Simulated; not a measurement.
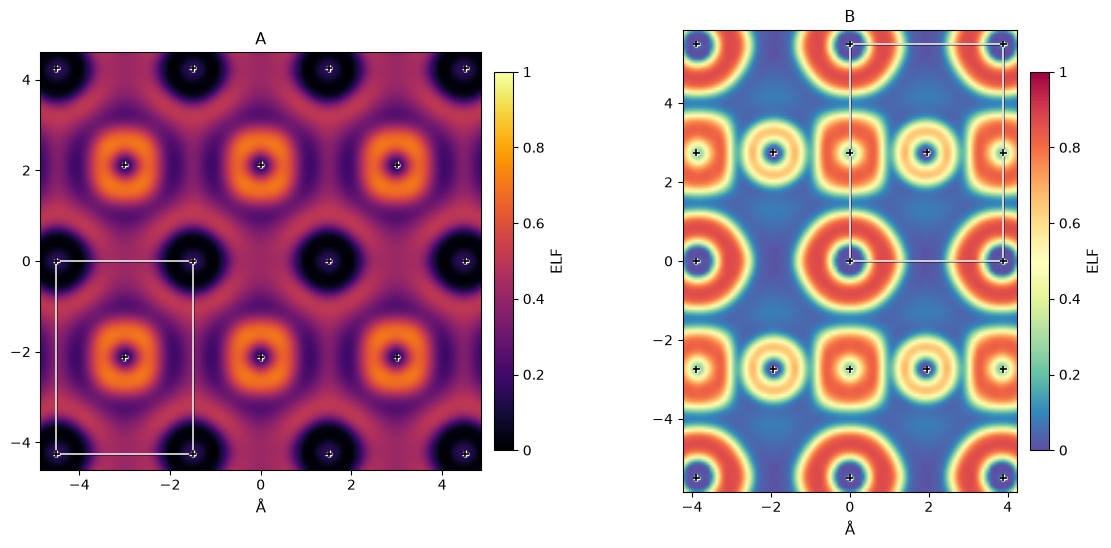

The electron localisation function of 2 systems, each on a plane through atoms (crosses mark nuclei in the plane).

Computed with an electronic-structure code, DFT PBE, scalar-relativistic, plane waves, PAW.

System 1: BaTiO3, the (011) plane of the conventional cell. Space group Pm-3m; changed on purpose from its base cell (volume × 0.88, shape and atoms relaxed); computed pressure about 20 GPa in this cell; computed without spin polarisation.

System 2: AlRu, the (11̄0) plane of the conventional cell. Space group Pm-3m; a cell that goes back to a database of computed crystals (as listed there, or changed since), not necessarily the ambient phase; computed without spin polarisation.

### Match each panel to its system.

Panel A is system 2, AlRu: the plane holds Al and Ru. Al–Ru (2.60 Å): the ELF is about 0.40 at the midpoint. Panel B is system 1, BaTiO3: the plane holds Ba, Ti and O. Ti–O (1.94 Å): the ELF peaks at about 0.85 in the valence shell of O, 0.6 Å from its nucleus, and is about 0.20 at the midpoint (no shared electron pair shows on this line).

Wall time of the runs: PBE cell relaxation (2 atoms), 8.9 s on 2 threads of Arm Neoverse V1; PBE fixed-volume relaxation (5 atoms), 67 s on one thread of Intel Xeon Platinum 8259CL (Skylake/Cascade Lake). Each time covers all that its run computed. The hosts were shared with other jobs. The program was a development build.
